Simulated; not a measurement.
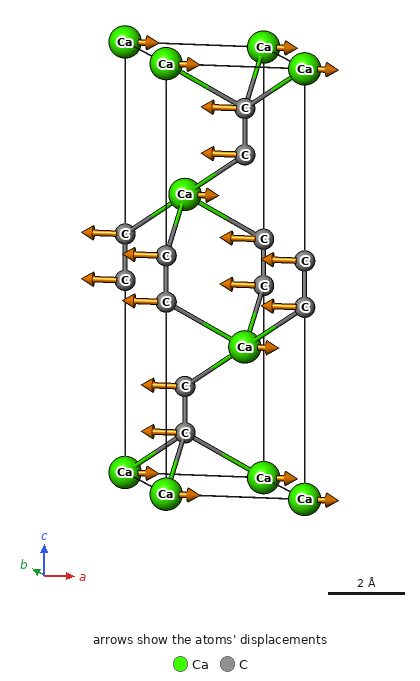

One vibrational mode of solid CaC$_{2}$ at the zone centre. The orange arrows are the displacements of the atoms (eigenvector over the root of the mass), of arbitrary overall length and sign. The picture is a ball-and-stick view of the conventional cell (3 times the calculation's cell), seen slightly off an axis. Lengths and directions refer to the drawn axes.

Computed with DFT LDA, scalar-relativistic, plane waves, PAW. Set-up: plane-wave cutoff 420 eV; k-point mesh 9 × 9 × 9; occupations fixed; no spin polarisation.

Frequencies are those without the non-analytic (LO–TO) term.

Q: Describe the mode and give its frequency.

A: This is the E_u mode (doubly degenerate; one member of the set is drawn) at 291 cm⁻¹, optical level 3 of 4, counted from below, infrared-active by symmetry. The C sublattice moves against the Ca sublattice, along a; the kinetic energy is shared as C 63 %, Ca 37 %. Its infrared intensity is 16 (D/Å)²/amu for the set.

Time and hardware: the LDA phonon run behind this needed 49 s (wall time) on one thread (processor not recorded). The program was a development build.
